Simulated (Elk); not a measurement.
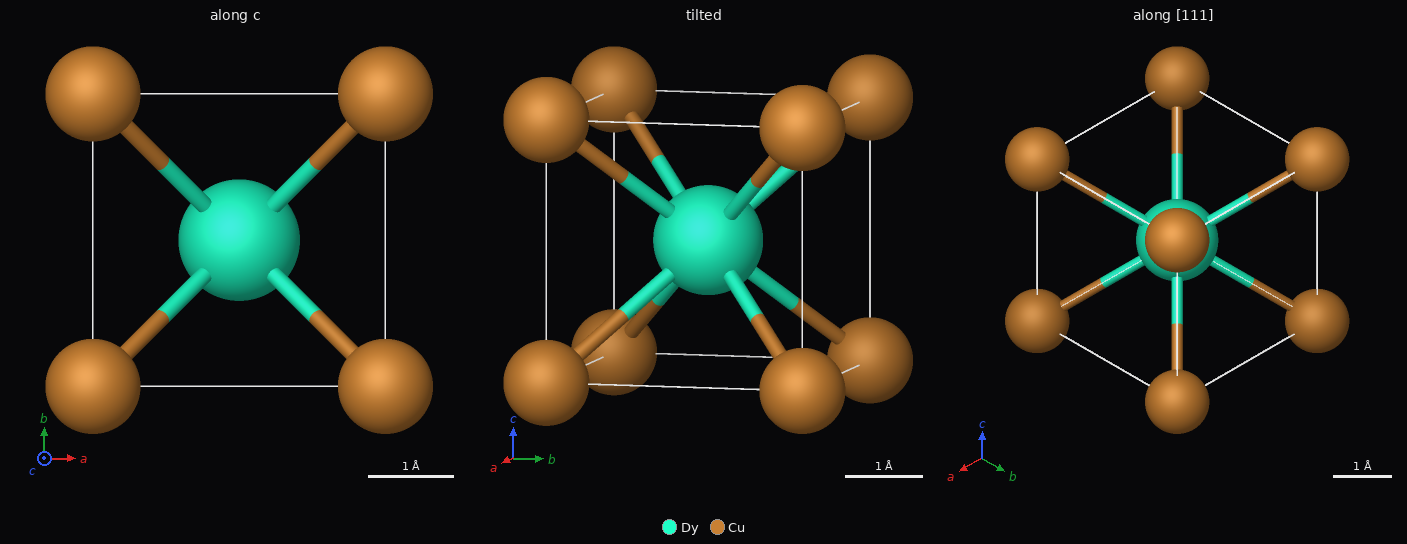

A ball-and-stick rendering, viewed along the c axis, slightly off an axis and along [111]. The parallelepiped is the conventional unit cell.

Cell constants: a = 3.460 Å, b = 3.460 Å, c = 3.460 Å, α = 90.00°, β = 90.00°, γ = 90.00°.

### Determine the stoichiometry.

DyCu. The cell holds 1 Dy, 1 Cu, counting shared atoms by their share.

### Name the space group.

Pm-3m (No. 221), with Dy on 1b and Cu on 1a.

### Structure type?

Caesium chloride (CsCl, B2) type.

### Describe the environment of the Dy atoms.

Eight Cu in a cubic arrangement at about 3.0 Å.

### Is the bonded network molecular, chain-like, layered or three-dimensional?

The bonds build a three-dimensional framework.

Starting structure: a structure as deposited in the Crystallography Open Database. Earlier steps of the study may have refined or changed the cell and positions. It went into a calculation with Elk.

Cost: the Elk run behind this (2 atoms in its input) needed 5 min (wall time) on one thread (processor not recorded).
